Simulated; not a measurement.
**CaGa2: densities and their changes**

Space group P6/mmm. The cell comes from a database of computed structures, not from a measurement.

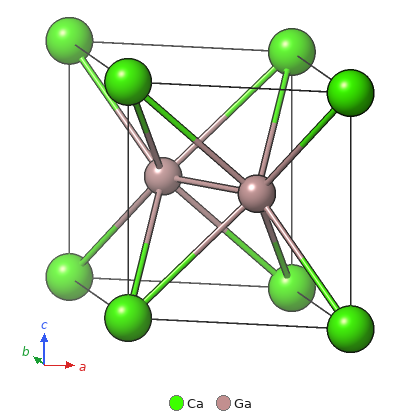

The conventional cell.

Input

```
crystal:
  lattice:
    - [4.2388581123, 0.0, 0.0]
    - [-2.1194290561, 3.6709588083, 0.0]
    - [0.0, 0.0, 4.41640909]
  atoms:
    - { symbol: Ca, position: [0.0, 0.0, 0.0] }
    - { symbol: Ga, position: [0.33333333, 0.66666667, 0.5] }
    - { symbol: Ga, position: [0.66666667, 0.33333333, 0.5] }
basis:
  ecutwfc: 420
  fft_grid_basis: typed
kpoints:
  mp_grid: { grid: [9, 9, 8] }
hamiltonian:
  xc: pbe
  pseudopotentials: { kind: paw }
scf:
  occupations: { method: gaussian, width: 0.05 }
output:
  forces: true
  stress: true
  eigenvalues: true
  bader: true
  write_density: true
  volumetric_format: npy
  elf: true
```

Run with:

```sh
dft run input.yaml --threads 1 --pin off --max-ram 2560MiB --backend cpu --events-out ev --progress --plain --runs-dir out
```

The picture shows the conventional cell (a = 4.24 Å, b = 4.24 Å, c = 4.42 Å, α = 90.00°, β = 90.00°, γ = 120.00°).

Computed with DFT PBE, scalar-relativistic, plane waves, PAW.

Core electrons are frozen (PAW), so the maps are meaningful between the atoms, not at the nuclei.

## 1. Bonding charge

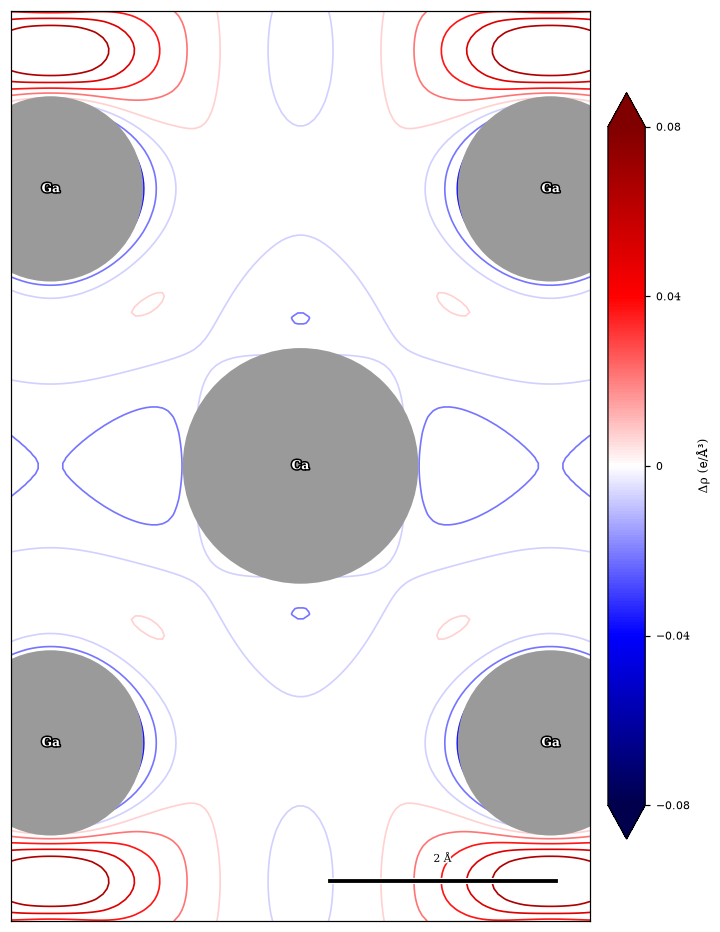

Bonding charge density, ρ(crystal) − Σ ρ(neutral atoms): a map on the (110) plane of the conventional cell, with grey discs over the atomic cores. Cores are masked to 1.0 Å (Ca) and 0.8 Å (Ga).

Describe the bonding charge.

Answer. Ga–Ga (2.45 Å): Δρ is +0.09 e/Å³ at the midpoint, where it peaks: a build-up of bond charge.
Ca–Ga (3.30 Å): Δρ is about zero at the midpoint.
Over the whole cell, outside the masked cores, the largest gain, 0.09 e/Å³, lies 1.2 Å from a gallium nucleus, and the largest loss, 0.03 e/Å³, lies 1.3 Å from a calcium nucleus.
In all about 0.19 e an atom is rearranged against the free atoms.
Bader charges: Ca +1.34 and Ga −0.67 e. Among metals such charges hang on how the charge between the atoms is shared out.

## 2. States by energy

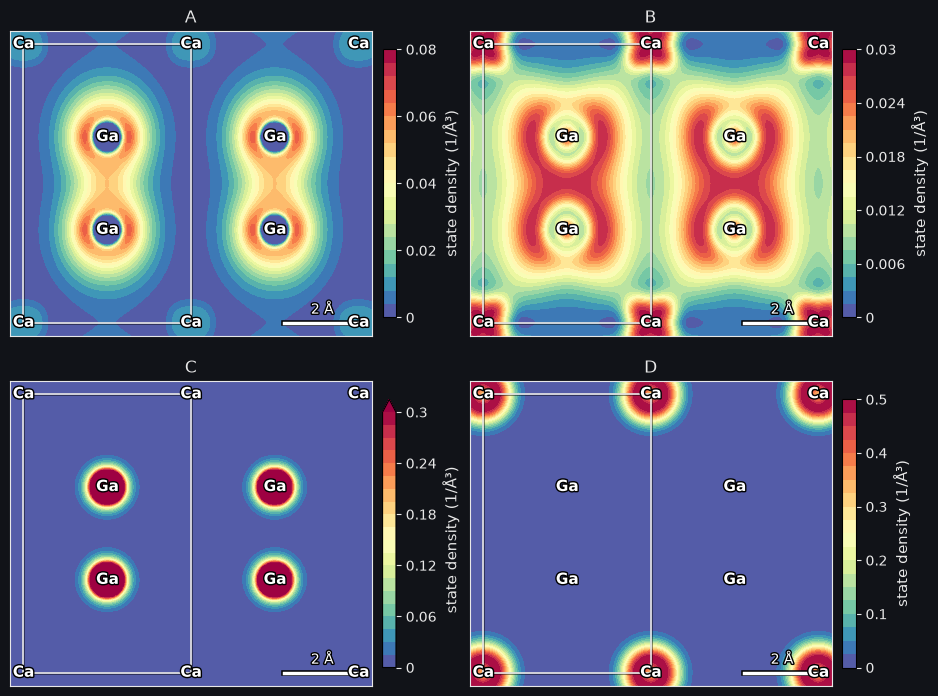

CaGa2: densities of the states in four energy windows, on the (110) plane of the conventional cell.

The windows, about the Fermi level, are −22.21 to −22.09 eV, −14.9 to −14.1 eV, −9.3 to −6.2 eV and −1.2 to 0.0 eV. Which panel shows which?

Answer. Panel A: −9.3 to −6.2 eV, the lower third of the occupied valence band, mainly Ga 4s (65 %) and Ga 4p (25 %).
Panel B: −1.2 to 0.0 eV, the filled states just under the Fermi level, mainly Ga 4p (95 %).
Panel C: −14.9 to −14.1 eV, a separate group of bands (semicore or deep states), mainly Ga 3d (over 95 %).
Panel D: −22.21 to −22.09 eV, a separate group of bands (semicore or deep states), mainly Ca 3p (over 95 %).
The characters are Löwdin shares on a minimal set of atomic orbitals. At the bottom of an sp band the diffuse p orbitals of such a set take a share of s-like charge between the atoms, so the p share there is overstated.

## 3. Taking out a sublattice

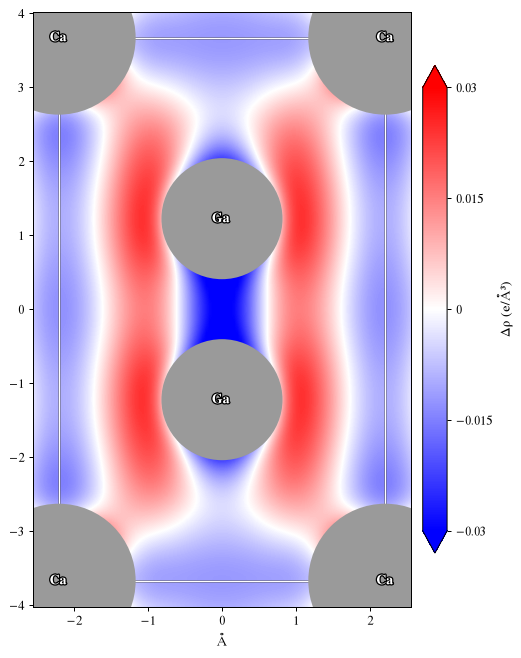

*Density of the crystal less the densities of its Ca sublattice and of the rest (Ga), each computed alone with the atoms in place (the rest without spin, the Ca sublattice without): a map on the (110) plane of the conventional cell, with grey discs over the atomic cores. Cores are masked to 1.0 Å (Ca) and 0.8 Å (Ga).*

Which way does charge flow, and where does it go?

Answer. Over the whole cell, outside the masked cores, the largest gain, 0.02 e/Å³, lies 1.1 Å from a gallium nucleus, and the largest loss, 0.04 e/Å³, lies 0.9 Å from a gallium nucleus.
About 0.4 e is rearranged for each Ca atom.
By Bader's partition Ca carries +1.34 e, so it gives electrons to the rest. Among metals such charges hang on how the charge between the atoms is shared out.

How much energy binds the Ca sublattice to the rest, with both frozen?

Answer. E(crystal) − E(Ca sublattice) − E(rest) is −3.1 eV for each Ca atom (negative: bound). The references are the frozen sublattices, not the elements, so this isn't a formation energy. A moment in a sublattice run without spin would make it less negative.

## 4. Change of volume

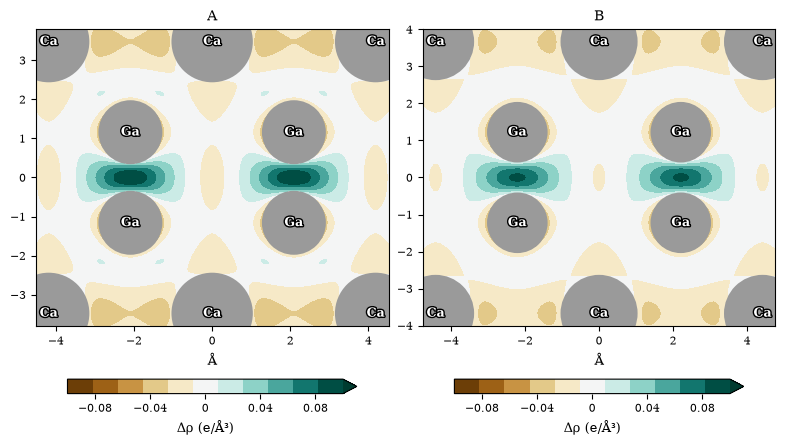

CaGa2: deformation density on the (110) plane of the conventional cell at two volumes, with the same fractional coordinates and one colour scale. Grey discs cover the cores.

Which panel is the larger cell, by how much, and what changes?

Answer. B is the larger cell: A has 85 % of the volume of B. From B to A, Ga–Ga goes from 2.45 to 2.32 Å, and Δρ at its midpoint from +0.09 to +0.1 e/Å³. From B to A, Ca–Ga goes from 3.30 to 3.12 Å, and Δρ at its midpoint stays at about zero. The pressure is 1 GPa in B and 14 GPa in A. The rearranged charge is 0.19 e an atom in B and 0.18 e in A.

## 5. Putting it together

The two pressures give a mean stiffness −ΔP/Δln V of about 78 GPa over this range, with the atoms held at their fractional positions.

Run times: 29 s (base cell), 11 s (state densities), 19 s (the rest), 6.7 s (sublattice Ca) and 30 s (scaled cell), on 1 thread of Arm Neoverse N1 (shared host).
